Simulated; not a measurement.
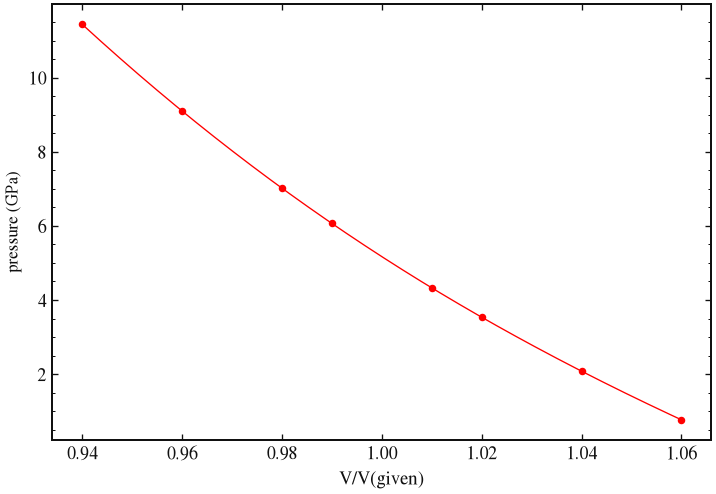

The picture above shows the pressure against V/V(given).

Method: periodic Kohn-Sham DFT of a crystal at fixed atoms, scaled to the stated factor times the given cell; pressure positive in compression, energy less spherical unpolarised free atoms. Level: PBEsol.

Question: For which of these solids was it computed?
A. Sb, Fm-3m (No. 225), 24.5 Å³/atom
B. TiPt, Pm-3m (No. 221), 16.3 Å³/atom
C. WC, P-6m2 (No. 187), 10.3 Å³/atom

Answer: A, Sb: pressure from 0.8 GPa to 11.4 GPa. The others give: WC, pressure from −21.7 GPa to 27.5 GPa; TiPt, pressure from −14.6 GPa to 2.9 GPa.

For Sb, limits of the calculation: no spin-orbit coupling on heavy atoms; the volumes run don't bracket the minimum of the energy, so any equilibrium value is extrapolated.

For TiPt, limits of the calculation: no spin-orbit coupling on heavy atoms.

For WC, limits of the calculation: PAW files made with PBE; field gradient without spin-orbit coupling on heavy atoms; no gap: field gradients move with the k mesh; no spin-orbit coupling on heavy atoms; the atomic fractions, and in a volume scan the shape, are frozen while scaling, which makes layered, chain and framework solids too stiff.

Run times: 17 timed runs behind this took 2.3 to 26 s of wall time each (median 5.3 s), on one thread of Arm Neoverse V1 or Arm Neoverse V2. Launch command: `dft run input.yaml --threads 1 --pin off --max-ram 3072MiB --backend cpu --events-out ev --progress --plain --runs-dir out`. The hosts were shared, so the times are rough. The program was a development build.
